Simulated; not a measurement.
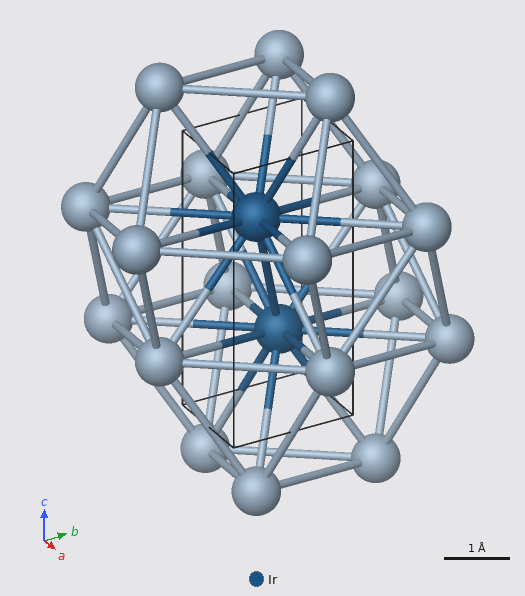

Ball-and-stick model, viewed slightly off an axis. The conventional unit cell is drawn as a box. Bonds that leave the box are completed with the atoms at their other ends, in fainter colours. Cell: a = 2.719 Å, b = 2.719 Å, c = 4.408 Å, α = 90.00°, β = 90.00°, γ = 120.00°.

Describe the arrangement of the atoms.

The element is iridium. Space group: P6_3/mmc (No. 194). Lattice: primitive hexagonal. Type of structure: hexagonal close-packed (Mg type). The cell holds two atoms. Ir is coordinated by twelve Ir in an anticuboctahedral arrangement at about 2.7 Å. The bonds build a three-dimensional framework.

Its origin is a structure as deposited in the Crystallography Open Database, with elements exchanged, so it need not be a known form of the compound. The final geometry of a relaxation with the program, DFT PBEsol, scalar-relativistic, plane waves, PAW is shown.

The PBEsol cell relaxation behind this (2 atoms in its input) took 28 s of wall time on one thread of Arm Neoverse V1, with a peak memory of 0.39 GiB. The host was shared with other jobs. The program was a development build.
